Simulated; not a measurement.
System: In₃GaN₄, space group P3m1 (No. 156).

Structure:
```yaml
crystal:
  lattice:
    - [-3.44675, 0.00000, 0.00000]
    - [-1.72337, -2.98497, 0.00000]
    - [0.00000, 0.00000, 11.23484]
  atoms:
    - { symbol: In, position: [0.00000, 0.00000, 0.35639] }
    - { symbol: In, position: [0.33333, 0.33333, 0.61570] }
    - { symbol: In, position: [0.33333, 0.33333, 0.09688] }
    - { symbol: Ga, position: [0.00000, 0.00000, 0.85393] }
    - { symbol: N, position: [0.00000, 0.00000, 0.68215] }
    - { symbol: N, position: [0.00000, 0.00000, 0.16486] }
    - { symbol: N, position: [0.33333, 0.33333, 0.90315] }
    - { symbol: N, position: [0.33333, 0.33333, 0.42414] }
```

Calculation: rigid slide of a crystal across a plane by tilting cell vector c, one fault a cell, unrelaxed, by plane-wave density functional theory with PAW datasets, free energies less that of the undisturbed cell; scalar-relativistic. Level: PBEsol, no spin polarisation.

```tsv
setting	value
wave cutoff	420 eV
k mesh	13×13×4
occupations	Gaussian
smearing width	0.15 eV
k shift	(0, 0, 0) (mesh steps)
start	relaxed
height of the cut	0 (fraction of cell vector c)
slip vector	(1, 0) (multiples of cell vectors a and b)
```

The points at slip 0.6, 0.7, 0.8 and 0.9 follow from computed ones by symmetry.

What does the calculation give for the fault energy and shear traction against slip? The slip takes the values 0.0, 0.1, 0.2, 0.3, 0.4, 0.5, 0.6, 0.7, 0.8, 0.9.

The highest fault energy among the points, a lower bound to the barrier to rigid slip along this vector, is 1430 mJ/m² at slip 0.5; no local minimum, hence no metastable fault, shows among the points. The shear traction goes from 0.00 GPa at slip 0.0 to −5.43 GPa at 0.9, not monotonically, with a high of 13.75 GPa at 0.3 and a low of −13.75 GPa at 0.7. The spacing at cut is 2.18 Å.

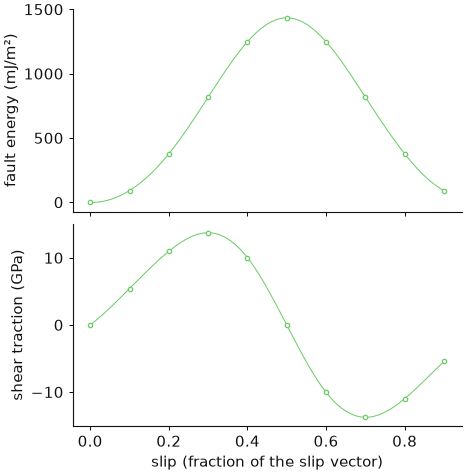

Time and hardware: 6 of the runs behind this (PBEsol single point; inputs of 8 atoms) took 15 to 90 s of wall time each (median 68 s), on 2 threads of virtual AMD Turin (Zen 5). Launch command: `dft run input.yaml --threads 2 --pin off --max-ram 5120MiB --backend cpu --events-out ev --progress --plain --runs-dir out`. The hosts were shared with other jobs. The program was a development build.
